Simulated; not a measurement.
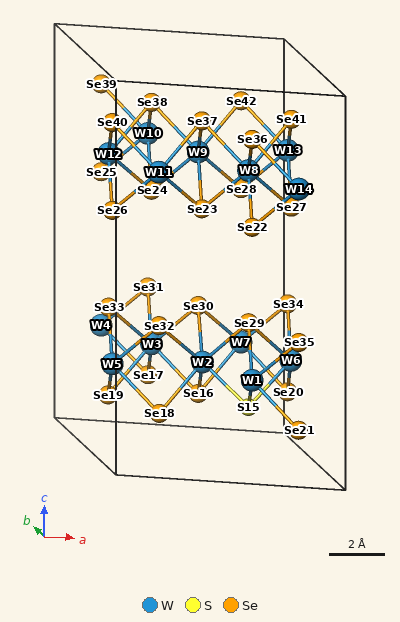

Figure 1. The starting structure (ball-and-stick view of the cell of the calculation, seen slightly off an axis; atoms are numbered from 1 in the order of the input). An atom can appear more than once, as a periodic image. Near neighbours in the periodic cell (some may lie outside the picture): W has 1 S at 2.42 Å and 5 Se at 2.55 Å; W has 6 Se at 2.55 Å; S has 3 W at 2.42 Å; Se has 3 W at 2.55 Å.

Geometry relaxation of W₁₄Se₂₇S (charge +1) (part 1 of 4)

System: W₁₄Se₂₇S (defect cell, 42 atoms in the cell, total charge +1).
Method: DFT PBE, scalar-relativistic, plane waves, PAW, spin-polarised.

The structure derives from a Materials Project entry. It belongs to a series of runs on one base structure; here: S on a Se site (f), charge +1, atoms relaxed at the host's cell. Figures and captions count atoms from 1; the log counts them from 0 in places.

**Input**
```yaml
crystal:
  lattice:
    - [-1.6604933249, -8.628176413, 0.0]
    - [-6.6419732995, 5.7521176087, 0.0]
    - [0.0, 0.0, -15.0438240327]
  atoms:
    - { symbol: W, position: [0.6198355182, 0.0985436187, 0.2498515139], spin: 0.25 }
    - { symbol: W, position: [0.4787081004, 0.3801644818, 0.2498515139], spin: 0.25 }
    - { symbol: W, position: [0.3333333333, 0.6666666667, 0.2486361443] }
    - { symbol: W, position: [0.190324362, 0.9519547569, 0.2489865509] }
    - { symbol: W, position: [0.0480452431, 0.2383696051, 0.2489865509] }
    - { symbol: W, position: [0.9014563813, 0.5212918996, 0.2498515139], spin: 0.25 }
    - { symbol: W, position: [0.7616303949, 0.809675638, 0.2489865509] }
    - { symbol: W, position: [0.6666666667, 0.3333333333, 0.7501061892] }
    - { symbol: W, position: [0.5237999355, 0.6190209569, 0.75012864] }
    - { symbol: W, position: [0.3809790431, 0.9047789785, 0.75012864] }
    - { symbol: W, position: [0.2381113256, 0.1904921891, 0.750127923] }
    - { symbol: W, position: [0.0952210215, 0.4762000645, 0.75012864] }
    - { symbol: W, position: [0.9523808635, 0.7618886744, 0.750127923] }
    - { symbol: W, position: [0.8095078109, 0.0476191365, 0.750127923] }
    - { symbol: S, position: [0.6666666667, 0.3333333333, 0.1494820067], spin: 0.25 }
    - { symbol: Se, position: [0.5240532309, 0.6172469583, 0.1376049343] }
    - { symbol: Se, position: [0.3827530417, 0.9068062726, 0.1376049343] }
    - { symbol: Se, position: [0.2400809417, 0.1911675854, 0.1377107307] }
    - { symbol: Se, position: [0.0931937274, 0.4759467691, 0.1376049343] }
    - { symbol: Se, position: [0.9510866437, 0.7599190583, 0.1377107307] }
    - { symbol: Se, position: [0.8088324146, 0.0489133563, 0.1377107307] }
    - { symbol: Se, position: [0.6190473836, 0.0952243532, 0.6385636224] }
    - { symbol: Se, position: [0.4761769697, 0.3809526164, 0.6385636224] }
    - { symbol: Se, position: [0.3333333333, 0.6666666667, 0.6385820348] }
    - { symbol: Se, position: [0.1904798115, 0.9523805793, 0.6385817856] }
    - { symbol: Se, position: [0.0476194207, 0.2380992322, 0.6385817856] }
    - { symbol: Se, position: [0.9047756468, 0.5238230303, 0.6385636224] }
    - { symbol: Se, position: [0.7619007678, 0.8095201885, 0.6385817856] }
    - { symbol: Se, position: [0.6666666667, 0.3333333333, 0.3637841534] }
    - { symbol: Se, position: [0.5235919363, 0.6190698391, 0.3604198342] }
    - { symbol: Se, position: [0.3809301609, 0.9045220972, 0.3604198342] }
    - { symbol: Se, position: [0.2381625042, 0.1901474126, 0.3605627918] }
    - { symbol: Se, position: [0.0954779028, 0.4764080637, 0.3604198342] }
    - { symbol: Se, position: [0.9519849083, 0.7618374958, 0.3605627918] }
    - { symbol: Se, position: [0.8098525874, 0.0480150917, 0.3605627918] }
    - { symbol: Se, position: [0.6190619155, 0.0952834679, 0.8616887238] }
    - { symbol: Se, position: [0.4762215524, 0.3809380845, 0.8616887238] }
    - { symbol: Se, position: [0.3333333333, 0.6666666667, 0.8616830963] }
    - { symbol: Se, position: [0.1904878638, 0.9523864483, 0.8616817412] }
    - { symbol: Se, position: [0.0476135517, 0.2381014155, 0.8616817412] }
    - { symbol: Se, position: [0.9047165321, 0.5237784476, 0.8616887238] }
    - { symbol: Se, position: [0.7618985845, 0.8095121362, 0.8616817412] }
  host:
    lattice:
      - [3.3209866498, 0.0, 0.0]
      - [-1.6604933249, 2.8760588043, 0.0]
      - [0.0, 0.0, 15.0438240327]
    atoms:
      - { symbol: W, position: [0.6666666667, 0.3333333333, 0.75] }
      - { symbol: W, position: [0.3333333333, 0.6666666667, 0.25] }
      - { symbol: Se, position: [0.3333333333, 0.6666666667, 0.8615431038] }
      - { symbol: Se, position: [0.6666666667, 0.3333333333, 0.3615431038] }
      - { symbol: Se, position: [0.3333333333, 0.6666666667, 0.6384568962] }
      - { symbol: Se, position: [0.6666666667, 0.3333333333, 0.1384568962] }
total_charge: 1
basis:
  ecutwfc: 420
  xc_grid: 2
kpoints:
  mp_grid: { grid: [2, 2, 2], shift: [0.0, 0.0, 0.0] }
hamiltonian:
  xc: pbe
scf:
  occupations: { method: gaussian, width: 0.01 }
output:
  forces: true
  stress: false
  eigenvalues: true
  populations: true
  charged_corrections:
    defect_position: [0.66666667, 0.33333333, 0.1384569]
    epsilon: [[13.459, 0.0, 0.0], [0.0, 13.459, 0.0], [0.0, 0.0, 4.0467]]
  write_density: true
  write_potential: true
  elf: true
  volumetric_format: npy
magnetization:
  spin_polarized: true
relax:
  adjacent_minimum: "off"
  f_tol: 0.025
  max_steps: 45
```

Run on 4 threads of Oxide Virtual Turin-like (Zen 5), 32 GiB of memory available, shared host.

Run as:
```bash
dft run input.yaml --threads 4 --pin off --max-ram 10240MiB --backend cpu --events-out ev --progress --plain --runs-dir out
```

**Output**
```
Engine: dft, x86_64-unknown-linux-gnu
Pseudopotentials: kind: paw
Pseudopotential: W, paw, valence charge 14, recommended cutoff 420 eV (normal), W.paw
Pseudopotential: S, paw, valence charge 6, recommended cutoff 420 eV (normal), S.paw
Pseudopotential: Se, paw, valence charge 16, recommended cutoff 420 eV (normal), Se.paw
Functional definition: PBE
  parameter kappa = 0.804
  parameter beta = 0.06672455060314922
  exchange = pbe_x(kappa = kappa, mu = beta*pi^2/3)
  correlation = pbe_c(beta = beta)
Crystal: 42 atoms, lattice volume = 1005.822 Å³
Basis set: ecut = 420 eV, 19665 PW (Γ), exchange–correlation on 120×120×216 points (8 copies of the dense FFT grid, shifted against one another)
Bands: 381, of which v1, the nominal top of the filled ones, is band 317 counted from 1 (316 counted from 0)
Symmetry: 3 space group operations
Space group: P3 (ITA 143), of the structure as read, at distance tolerance 1.0e-4 Å
Magnetic group: BNS 143.1 (UNI 1231), of the structure as read, at distance tolerance 1.0e-4 Å
k-points: 4 of 8
Non-local potential: W, projectors of the file, l = 0: 3, l = 1: 2, l = 2: 2, l = 3: 1
Non-local potential: S, projectors of the file, l = 0: 2, l = 1: 2, l = 2: 2
Non-local potential: Se, projectors of the file, l = 0: 2, l = 1: 2, l = 2: 3, l = 3: 1
PAW form: soft (Blöchl's): semilocal exchange-correlation on the pseudo side does not see the compensation charge
PAW one-centre angular grid: W, 590 points (default); XC on 64 Gauss nodes
PAW one-centre angular grid: S, 110 points (default); XC on 64 Gauss nodes
PAW one-centre angular grid: Se, 590 points (default); XC on 64 Gauss nodes
Starting moments: Σ|m| = 1 μB on 4 of 42 sites
Initial wavefunctions: pseudopotential atomic-orbital guess
Functional: x = pbe(κ = 0.804, μ = 0.2195149727645171), c = pbe(β = 0.06672455060314922)
iter 1 solved again at ethr=2.56e-3 eV; its pass at ethr=3.10e-3 eV (dr2=1.62e1 eV) is discarded
SCF iter   1: F=—  HF=-293992.052536 eV  |F-HF|=—  |Δ(HF+E_count)|=         —  Δρ=1.58e-2 (↑1.58e-2 ↓1.55e-2)  dr2=1.63e1  dr2_m=1.94e-2  M=0.250 μB ∫|m|=0.551 μB  β_m=0.30  ethr=2.56e-3  ⟨swp⟩=1.2  Hψ=15597  notcnv=0
Mixer restart at iter 1: flushing history
preconditioner: auto → Resta (q_TF=auto, 2.526 Å⁻¹)  ε∞=5.6  [insulator: Δε(μ)=0.079 eV  Ē_g=8.688 eV  σ=0.010 eV  W_gap=0.68  n_scr=288 (ndim 8)  ℏωp=18.5 eV  f_vac=0.179  D(μ)=48.41/eV (n_scr^D=404)  ε∞_Penn≈5.6]
spin=Collinear: Resta preconditioning applied to the charge; magnetization (m = ρ↑ − ρ↓) channel mixes plain (no charge-response kernel on spin).
SCF iter   2: F=—  HF=-293990.125567 eV  |F-HF|=—  |Δ(HF+E_count)|=    1.93e0  Δρ=1.16e-2 (↑1.16e-2 ↓1.15e-2)  dr2=9.08e0  dr2_m=1.21e-2  M=0.250 μB ∫|m|=0.503 μB  β_m=0.65  ethr=2.56e-3  ⟨swp⟩=2.2  Hψ=4008  notcnv=0  defer=5
preconditioner: auto → none  [metal: Δε(μ)=0.010 eV  Ē_g=8.627 eV  σ=0.010 eV  W_gap=0.47  n_scr=288 (ndim 8)  ℏωp=18.5 eV  f_vac=0.181  D(μ)=31.29/eV (n_scr^D=244)]
SCF iter   3: F=—  HF=-293989.571631 eV  |F-HF|=—  |Δ(HF+E_count)|=   5.54e-1  Δρ=6.72e-3 (↑6.46e-3 ↓6.72e-3)  dr2=1.15e1  dr2_m=4.16e-3  M=0.605 μB ∫|m|=0.621 μB  β_m=0.44  ethr=1.43e-3  ⟨swp⟩=3.2  Hψ=6268  notcnv=0  defer=268
SCF iter   4: F=—  HF=-293988.531733 eV  |F-HF|=—  |Δ(HF+E_count)|=    1.04e0  Δρ=3.03e-3 (↑2.65e-3 ↓3.03e-3)  dr2=3.41e0  dr2_m=2.29e-3  M=0.241 μB ∫|m|=0.474 μB  β_m=0.34  ethr=1.43e-3  ⟨swp⟩=2.9  Hψ=3963  notcnv=0  defer=460
SCF iter   5: F=—  HF=-293988.280068 eV  |F-HF|=—  |Δ(HF+E_count)|=   2.52e-1  Δρ=2.15e-3 (↑1.74e-3 ↓2.15e-3)  dr2=1.04e0  dr2_m=2.36e-3  M=0.499 μB ∫|m|=0.518 μB  β_m=0.28  ethr=5.38e-4  ⟨swp⟩=2.1  Hψ=3514  notcnv=0  defer=446
SCF iter   6: F=—  HF=-293988.330008 eV  |F-HF|=—  |Δ(HF+E_count)|=   4.99e-2  Δρ=1.93e-3 (↑1.27e-3 ↓1.93e-3)  dr2=1.30e0  dr2_m=2.62e-3  M=0.330 μB ∫|m|=0.523 μB  β_m=0.19  ethr=1.64e-4  ⟨swp⟩=2.2  Hψ=3511  notcnv=0  defer=446
SCF iter   7: F=—  HF=-293988.269749 eV  |F-HF|=—  |Δ(HF+E_count)|=         —  Δρ=1.57e-3 (↑7.61e-4 ↓1.57e-3)  dr2=6.56e-1  dr2_m=3.64e-3  M=0.379 μB ∫|m|=0.451 μB  β_m=0.19  ethr=1.64e-4  ⟨swp⟩=1.9  Hψ=3384  notcnv=0  defer=446
SCF iter   8: F=—  HF=-293988.253092 eV  |F-HF|=—  |Δ(HF+E_count)|=   1.67e-2  Δρ=8.81e-4 (↑5.62e-4 ↓8.81e-4)  dr2=7.08e-2  dr2_m=1.76e-3  M=0.232 μB ∫|m|=0.285 μB  β_m=0.25  ethr=1.04e-4  ⟨swp⟩=1.9  Hψ=3082  notcnv=0  defer=446
SCF iter   9: F=—  HF=-293988.251696 eV  |F-HF|=—  |Δ(HF+E_count)|=   1.40e-3  Δρ=5.75e-4 (↑3.86e-4 ↓5.75e-4)  dr2=1.91e-2  dr2_m=8.98e-4  M=0.234 μB ∫|m|=0.267 μB  β_m=0.35  ethr=1.12e-5  ⟨swp⟩=2.0  Hψ=3256  notcnv=0  defer=446
SCF iter  10: F=—  HF=-293988.254873 eV  |F-HF|=—  |Δ(HF+E_count)|=   3.18e-3  Δρ=3.40e-4 (↑3.37e-4 ↓3.40e-4)  dr2=2.24e-2  dr2_m=1.88e-4  M=0.228 μB ∫|m|=0.243 μB  β_m=0.26  ethr=3.02e-6  ⟨swp⟩=2.2  Hψ=3880  notcnv=0  defer=446
SCF iter  11: F=—  HF=-293988.253339 eV  |F-HF|=—  |Δ(HF+E_count)|=   1.53e-3  Δρ=1.13e-4 (↑1.13e-4 ↓1.11e-4)  dr2=4.00e-4  dr2_m=4.67e-5  M=0.223 μB ∫|m|=0.233 μB  β_m=0.28  ethr=3.02e-6  ⟨swp⟩=2.1  Hψ=3386  notcnv=0  defer=444
SCF iter  12: F=—  HF=-293988.253301 eV  |F-HF|=—  |Δ(HF+E_count)|=   3.80e-5  Δρ=8.65e-5 (↑8.65e-5 ↓8.32e-5)  dr2=3.51e-4  dr2_m=3.29e-5  M=0.221 μB ∫|m|=0.231 μB  β_m=0.30  ethr=6.33e-8  ⟨swp⟩=2.0  Hψ=3822  notcnv=0  defer=444
SCF iter  13: F=—  HF=-293988.253353 eV  |F-HF|=—  |Δ(HF+E_count)|=   5.14e-5  Δρ=7.32e-5 (↑7.32e-5 ↓6.92e-5)  dr2=5.34e-4  dr2_m=1.55e-5  M=0.218 μB ∫|m|=0.227 μB  β_m=0.23  ethr=5.55e-8  ⟨swp⟩=2.0  Hψ=4006  notcnv=0  defer=444
SCF iter  14: F=—  HF=-293988.253316 eV  |F-HF|=—  |Δ(HF+E_count)|=   3.69e-5  Δρ=3.45e-5 (↑3.22e-5 ↓3.45e-5)  dr2=5.76e-5  dr2_m=6.91e-6  M=0.215 μB ∫|m|=0.223 μB  β_m=0.23  ethr=5.55e-8  ⟨swp⟩=2.0  Hψ=3649  notcnv=0  defer=444
SCF iter  15: F=—  HF=-293988.253315 eV  |F-HF|=—  |Δ(HF+E_count)|=   4.72e-7  Δρ=1.97e-5 (↑1.97e-5 ↓1.91e-5)  dr2=1.78e-5  dr2_m=2.89e-6  M=0.214 μB ∫|m|=0.221 μB  β_m=0.21  ethr=9.10e-9  ⟨swp⟩=2.0  Hψ=3482  notcnv=0  defer=444
SCF iter  16: F=—  HF=-293988.253315 eV  |F-HF|=—  |Δ(HF+E_count)|=   9.45e-8  Δρ=1.43e-5 (↑1.43e-5 ↓1.40e-5)  dr2=8.76e-7  dr2_m=1.65e-6  M=0.212 μB ∫|m|=0.220 μB  β_m=0.33  ethr=2.82e-9  ⟨swp⟩=2.0  Hψ=3251  notcnv=0  defer=444
SCF iter  17: F=—  HF=-293988.253317 eV  |F-HF|=—  |Δ(HF+E_count)|=   1.53e-6  Δρ=8.98e-6 (↑8.98e-6 ↓8.86e-6)  dr2=2.85e-6  dr2_m=5.48e-7  M=0.210 μB ∫|m|=0.218 μB  β_m=0.33  ethr=1.38e-10  ⟨swp⟩=2.2  Hψ=4984  notcnv=0  defer=444
SCF iter  18: F=—  HF=-293988.253318 eV  |F-HF|=—  |Δ(HF+E_count)|=   7.19e-7  Δρ=7.89e-6 (↑7.03e-6 ↓7.89e-6)  dr2=8.05e-6  dr2_m=2.48e-7  M=0.209 μB ∫|m|=0.217 μB  β_m=0.25  ethr=1.38e-10  ⟨swp⟩=14.9  Hψ=23652  notcnv=0
SCF iter  19: F=—  HF=-293988.253318 eV  |F-HF|=—  |Δ(HF+E_count)|=   6.48e-8  Δρ=5.49e-6 (↑4.83e-6 ↓5.49e-6)  dr2=3.64e-6  dr2_m=1.03e-7  M=0.209 μB ∫|m|=0.216 μB  β_m=0.19  ethr=1.38e-10  ⟨swp⟩=9.0  Hψ=18547  notcnv=0
SCF iter  20: F=-293988.253317 eV  HF=-293988.253317 eV  |F-HF|=1.16e-7  |Δ(HF+E_count)|=   1.21e-7  Δρ=2.95e-6 (↑2.63e-6 ↓2.95e-6)  dr2=2.29e-7  dr2_m=5.52e-8  M=0.208 μB ∫|m|=0.216 μB  ethr=1.38e-10  ⟨swp⟩=8.5  Hψ=17621  notcnv=0
SCF 1 converged in 20 iterations: F = -293988.253317 eV  dr2 = 2.29e-7
  greatest PAW one-centre occupation: 1.000 electrons in one spin orbital (limit 2), on the Se atom at site 32 (counted from 0), in its partial waves of l = 2
relax step   1: F+E_penalty+E_count = -293988.25331737 eV  Δ(F+E_penalty+E_count) = +0.000e0 eV  max|allowed force component| = 1.198e-1 eV/Å  Δτ_max = 0.0000 Å  (20 SCF iters, dr2 threshold 1.56e-5 eV, accepted)
Initial density: handed on by an earlier stage of this run
Starting moments: Σ|m| = 1 μB on 4 of 42 sites; this step starts from the density that it was given
Initial wavefunctions: those handed on with the density
iter 1 solved again at ethr=1.50e-6 eV; its pass at ethr=3.10e-3 eV (dr2=9.51e-3 eV) is discarded
SCF iter   1: F=—  HF=-293988.250823 eV  |F-HF|=—  |Δ(HF+E_count)|=         —  Δρ=4.02e-4 (↑3.84e-4 ↓4.02e-4)  dr2=9.35e-3  dr2_m=2.40e-5  M=0.204 μB ∫|m|=0.214 μB  β_m=0.65  ethr=1.50e-6  ⟨swp⟩=2.0  Hψ=7950  notcnv=0  defer=444
preconditioner: auto → Resta (q_TF=auto, 2.526 Å⁻¹)  ε∞=5.7  [insulator: Δε(μ)=0.013 eV  Ē_g=8.524 eV  σ=0.010 eV  W_gap=0.53  n_scr=288 (ndim 8)  ℏωp=18.5 eV  f_vac=0.205  D(μ)=28.62/eV (n_scr^D=208)  ε∞_Penn≈5.7]
spin=Collinear: Resta preconditioning applied to the charge; magnetization (m = ρ↑ − ρ↓) channel mixes plain (no charge-response kernel on spin).
SCF iter   2: F=—  HF=-293988.251353 eV  |F-HF|=—  |Δ(HF+E_count)|=   5.29e-4  Δρ=2.40e-4 (↑2.19e-4 ↓2.40e-4)  dr2=6.75e-3  dr2_m=1.60e-5  M=0.200 μB ∫|m|=0.211 μB  β_m=0.41  ethr=1.48e-6  ⟨swp⟩=2.0  Hψ=3848  notcnv=0  defer=444
SCF iter   3: F=—  HF=-293988.250974 eV  |F-HF|=—  |Δ(HF+E_count)|=   3.79e-4  Δρ=1.62e-4 (↑1.35e-4 ↓1.62e-4)  dr2=1.87e-3  dr2_m=1.24e-5  M=0.207 μB ∫|m|=0.217 μB  β_m=0.45  ethr=1.07e-6  ⟨swp⟩=2.0  Hψ=3222  notcnv=0  defer=444
SCF iter   4: F=—  HF=-293988.251052 eV  |F-HF|=—  |Δ(HF+E_count)|=   7.84e-5  Δρ=8.76e-5 (↑8.08e-5 ↓8.76e-5)  dr2=5.53e-4  dr2_m=1.83e-6  M=0.204 μB ∫|m|=0.215 μB  β_m=0.46  ethr=2.96e-7  ⟨swp⟩=1.0  Hψ=3048  notcnv=0  defer=444
SCF iter   5: F=—  HF=-293988.251088 eV  |F-HF|=—  |Δ(HF+E_count)|=   3.58e-5  Δρ=3.16e-5 (↑3.16e-5 ↓3.13e-5)  dr2=8.49e-5  dr2_m=1.10e-7  M=0.207 μB ∫|m|=0.217 μB  β_m=0.55  ethr=8.73e-8  ⟨swp⟩=2.0  Hψ=3314  notcnv=0  defer=444
SCF iter   6: F=—  HF=-293988.251092 eV  |F-HF|=—  |Δ(HF+E_count)|=   4.23e-6  Δρ=1.73e-5 (↑1.69e-5 ↓1.73e-5)  dr2=3.49e-5  dr2_m=3.96e-8  M=0.208 μB ∫|m|=0.218 μB  β_m=0.57  ethr=1.34e-8  ⟨swp⟩=2.0  Hψ=3825  notcnv=0  defer=444
SCF iter   7: F=—  HF=-293988.251085 eV  |F-HF|=—  |Δ(HF+E_count)|=   7.09e-6  Δρ=5.44e-6 (↑5.44e-6 ↓5.32e-6)  dr2=2.25e-6  dr2_m=1.73e-8  M=0.208 μB ∫|m|=0.219 μB  β_m=0.60  ethr=5.51e-9  ⟨swp⟩=2.0  Hψ=3980  notcnv=0  defer=444
SCF iter   8: F=—  HF=-293988.251087 eV  |F-HF|=—  |Δ(HF+E_count)|=   2.49e-6  Δρ=3.71e-6 (↑3.32e-6 ↓3.71e-6)  dr2=1.79e-6  dr2_m=8.55e-9  M=0.209 μB ∫|m|=0.219 μB  β_m=0.80  ethr=3.56e-10  ⟨swp⟩=2.0  Hψ=5163  notcnv=0  defer=444
SCF iter   9: F=—  HF=-293988.251090 eV  |F-HF|=—  |Δ(HF+E_count)|=   2.47e-6  Δρ=2.09e-6 (↑2.09e-6 ↓2.08e-6)  dr2=6.29e-7  dr2_m=2.24e-9  M=0.209 μB ∫|m|=0.220 μB  β_m=0.90  ethr=2.83e-10  ⟨swp⟩=2.0  Hψ=5570  notcnv=0  defer=444
SCF iter  10: F=—  HF=-293988.251090 eV  |F-HF|=—  |Δ(HF+E_count)|=   2.97e-7  Δρ=3.30e-6 (↑3.11e-6 ↓3.30e-6)  dr2=1.62e-6  dr2_m=2.95e-9  M=0.209 μB ∫|m|=0.220 μB  β_m=0.71  ethr=9.94e-11  ⟨swp⟩=2.0  Hψ=5406  notcnv=0  defer=444
SCF iter  11: F=—  HF=-293988.251090 eV  |F-HF|=—  |Δ(HF+E_count)|=   2.05e-7  Δρ=8.10e-7 (↑6.54e-7 ↓8.10e-7)  dr2=7.96e-8  dr2_m=8.51e-10  M=0.209 μB ∫|m|=0.220 μB  β_m=0.73  ethr=9.94e-11  ⟨swp⟩=2.0  Hψ=3767  notcnv=0  defer=444
SCF iter  12: F=-293988.251090 eV  HF=-293988.251090 eV  |F-HF|=4.08e-7  |Δ(HF+E_count)|=   1.30e-7  Δρ=1.67e-6 (↑1.58e-6 ↓1.67e-6)  dr2=4.36e-7  dr2_m=6.47e-10  M=0.210 μB ∫|m|=0.220 μB  ethr=1.26e-11  ⟨swp⟩=12.0  Hψ=21366  notcnv=0
SCF 2 converged in 12 iterations: F = -293988.251090 eV  dr2 = 4.36e-7
relax step   2: F+E_penalty+E_count = -293988.25108961 eV  Δ(F+E_penalty+E_count) = +2.228e-3 eV  max|allowed force component| = 9.355e-2 eV/Å  Δτ_max = 0.0175 Å  (12 SCF iters, dr2 threshold 8.98e-7 eV, rejected (line search))
```

Timing: the PBE relaxation behind this (42 atoms in its input) took 5.2 min of wall time on 4 threads of virtual AMD Turin (Zen 5). The machine was shared with other jobs. The program was a development build.
